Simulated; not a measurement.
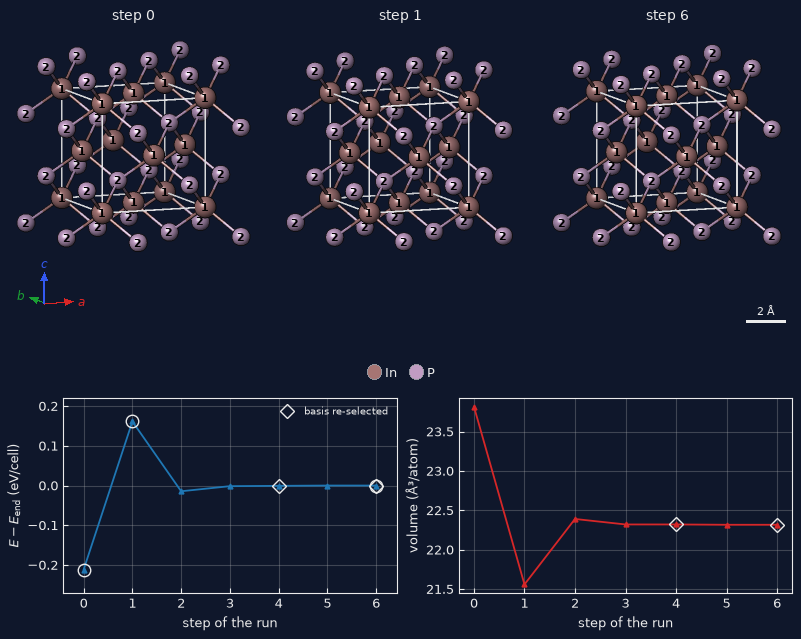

Frames of a relaxation of a crystal of InP (set up in F-43m), marked on the history of the run. The picture is a ball-and-stick view of the conventional cell (4 times the calculation's cell), seen slightly off an axis. Lengths and directions refer to the drawn axes.

Case: relaxed at 15 GPa.

Level of theory: DFT PBE, scalar-relativistic, plane waves, PAW.

Input
```yaml
crystal:
  lattice:
    - [0.0, 2.8771249757, 2.8771249757]
    - [2.8771249757, 0.0, 2.8771249757]
    - [2.8771249757, 2.8771249757, 0.0]
  atoms:
    - { symbol: In, position: [0.0, 0.0, 0.0] }
    - { symbol: P, position: [0.75, 0.75, 0.75] }
basis:
  ecutwfc: 420
kpoints:
  mp_grid: { grid: [10, 10, 10] }
hamiltonian:
  xc: pbe
scf:
  occupations: { method: fixed }
output:
  forces: true
  stress: true
  eigenvalues: true
relax:
  adjacent_minimum: "off"
  f_tol: 0.001
  max_steps: 60
  cell: { stress_tol: 0.02, p_target: 15.0 }
```

Launched with:
```bash
dft run input.yaml --threads 1 --pin off --max-ram 3072MiB --backend cpu --events-out ev --progress --plain --runs-dir out
```

What happens along the run?

No atom moves by more than 0.005 Å relative to the cell. Cell: a = b = c 5.754 → 5.631 Å (−2.1 %). Volume −6.3 %. Among the contacts that change: In1–P2 2.492 → 2.438 Å. The space group stays F-43m (No. 216). After 4 accepted moves (6 points after the start) the energy has risen by 0.212 eV per cell of the calculation. With the target pressure of 15 GPa, the enthalpy E + pV changes by −69.2 meV per cell of the calculation. All forces vanish by symmetry, so only the cell relaxes. Pressure: 7.99 GPa at the start and 15.00 GPa at the end. At 2 points the geometry stayed and the basis and grid were re-selected for the new cell (energy shift of 0.8 meV per cell of the calculation at most each time). Energy changes below include the shifts from bases selected anew. From step 0 to 1: volume −9.5 %, energy +0.373 eV per cell of the calculation. From step 1 to 6: volume +3.5 %, energy −0.161 eV per cell of the calculation.

Timing: the PBE cell relaxation behind this (2 atoms in its input) needed 20 s on one thread of Arm Neoverse V2, with a peak memory of 0.33 GiB. The host was shared, so the time is rough. The program was a development build.
